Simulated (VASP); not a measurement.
# A series of single points on WO2

System: WO2 (P4₂/mnm, 6 atoms in the cell).
Method: Kohn-Sham DFT of a periodic cell, PBE, VASP PAW PBE potentials, recommended, no spin polarisation (VASP 6.6.1).

The 7 runs differ only in the geometry, by an even scaling of the cell at fixed fractional positions. The structure derives from an entry of the Crystallography Open Database.

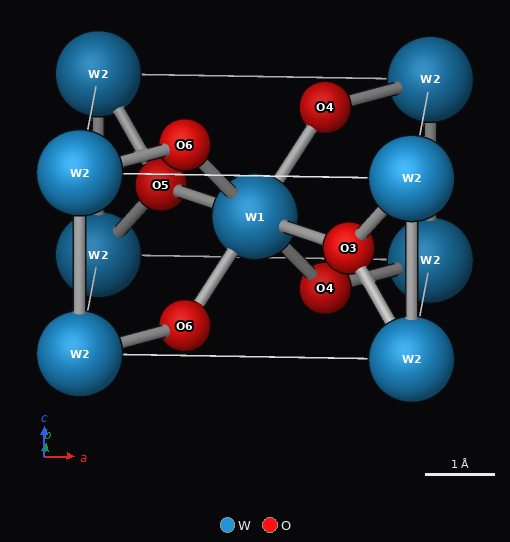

Figure 1. The structure of run 4 (ball-and-stick view of the cell of the calculation, seen at an oblique angle; atoms are numbered from 1 in the order of the input).

## INCAR of run 4
```
PREC = Accurate ; ENCUT = 520
EDIFF = 1E-7 ; ISMEAR = -1
SIGMA = 0.05 ; LREAL = F
LASPH = T ; NELM = 60
ALGO = Normal ; ISIF = 2
LWAVE = F ; LCHARG = F
GGA = PE ; NBANDS = 35
```

## KPOINTS of run 4
```
regular mesh
0
Gamma
  6 6 10
```

## POSCAR of run 4
```
WO2
1.0
    4.8600000000      0.0000000000      0.0000000000
    0.0000000000      4.8600000000      0.0000000000
    0.0000000000      0.0000000000      2.7700000000
W O
2 4
Direct
    0.5000000000      0.5000000000      0.5000000000
    0.0000000000      0.0000000000      0.0000000000
    0.8000000000      0.2000000000      0.5000000000
    0.7000000000      0.7000000000      0.0000000000
    0.2000000000      0.8000000000      0.5000000000
    0.3000000000      0.3000000000      0.0000000000
```

Command:
```bash
cat potpaw_PBE.64/W_sv/POTCAR potpaw_PBE.64/O/POTCAR > POTCAR
mpirun -np 1 vasp_std > vasp.out
```

Run 3 has the same physical settings and fractional positions; its lattice vectors (Å) are:
```
   4.827382    0.000000    0.000000
   0.000000    4.827382    0.000000
   0.000000    0.000000    2.751409
```

## Results, with one run withheld

```csv
run,volume per atom (Å³),"free energy per atom, from the lowest run given (meV)",pressure (GPa)
1,10.250,199.83,49.28
2,10.468,139.03,39.61
3,10.686,?,?
4,10.904,53.78,23.03
5,11.122,26.97,15.94
6,11.341,9.35,9.55
7,11.559,0.00,3.78
```

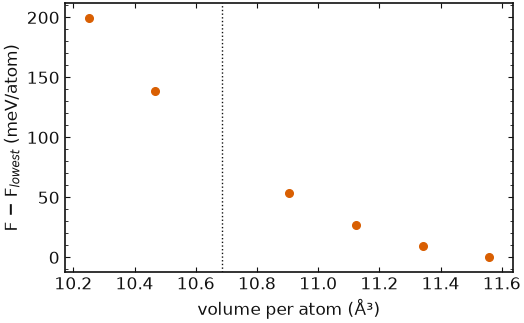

Figure 2. Free energy per atom of the runs given; the dotted line marks run 3.

Fit the runs given and predict run 3.

A cubic polynomial in V^(−2/3) (the Birch–Murnaghan form), fitted to the 6 runs given, misses them by at most 0.03 meV per atom. With x = V^(−2/3) − 0.20311 Å⁻², it reads F = 50.843 + 11380 x + 6.1948e+05 x² + 7.5714e+05 x³ (meV per atom). At run 3 it gives 90.75 meV per atom, and the run itself gives 90.76. The slope of the fit gives a pressure −dF/dV of 31.18 GPa there, and the run prints 30.89 GPa. The two needn't agree exactly: the fit is approximate, and the printed stress carries an error of its own. The fit has no minimum inside this range.

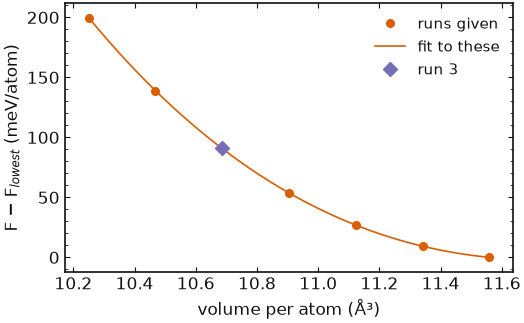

Figure 3. The fit and the withheld run.

## OSZICAR and lines of OUTCAR (run 3)
```
N       E                     dE             d eps       ncg     rms          rms(c)
DAV:   1     0.573407520975E+03    0.57341E+03   -0.29086E+04  4208   0.165E+03
DAV:   2    -0.206752650591E+02   -0.59408E+03   -0.57416E+03  4759   0.493E+02
DAV:   3    -0.635899881941E+02   -0.42915E+02   -0.42326E+02  5073   0.132E+02
DAV:   4    -0.642862165638E+02   -0.69623E+00   -0.69352E+00  4872   0.177E+01
DAV:   5    -0.642934475319E+02   -0.72310E-02   -0.72274E-02  5134   0.189E+00    0.548E+01
DAV:   6    -0.557801656927E+02    0.85133E+01   -0.38227E+01  4738   0.427E+01    0.194E+01
DAV:   7    -0.555490717374E+02    0.23109E+00   -0.25017E+00  4723   0.107E+01    0.151E+01
DAV:   8    -0.554828179825E+02    0.66254E-01   -0.32249E-01  5064   0.489E+00    0.389E+00
DAV:   9    -0.554728528002E+02    0.99652E-02   -0.23644E-02  4687   0.120E+00    0.458E-01
DAV:  10    -0.554723910427E+02    0.46176E-03   -0.53869E-03  5042   0.532E-01    0.735E-02
DAV:  11    -0.554723966741E+02   -0.56315E-05   -0.29013E-04  4636   0.124E-01    0.183E-02
DAV:  12    -0.554724172575E+02   -0.20583E-04   -0.40133E-05  4959   0.399E-02    0.742E-03
DAV:  13    -0.554724164882E+02    0.76934E-06   -0.38379E-06  4853   0.134E-02    0.270E-03
DAV:  14    -0.554724167203E+02   -0.23213E-06   -0.35294E-07  4110   0.456E-03    0.122E-03
DAV:  15    -0.554724166928E+02    0.27555E-07   -0.36631E-08  2667   0.132E-03
   1 F= -.55472417E+02 E0= -.55462596E+02  d E =-.196411E-01
[... from OUTCAR:]
  free energy    TOTEN  =       -55.47241669 eV
  energy without entropy =      -55.45277556  energy(sigma->0) =      -55.46259613
 E-fermi :   8.7390     XC(G=0): -12.0724     alpha+bet :-13.6822
  free  energy   TOTEN  =       -55.4724166928 eV
  energy  without entropy=      -55.4527755614  energy(sigma->0) =      -55.46259613
```

Notes: Spin–orbit coupling is left out, which matters for W.

Wall times with 6 atoms in the input: PBE single point, 2.9 min; PBE equation of state (6 runs), 2.6 to 4.1 min each. They ran on one MPI rank of AMD EPYC 7R43 (Zen 3). The times give a sense of scale, and aren't a controlled comparison. The hosts were shared with other jobs.
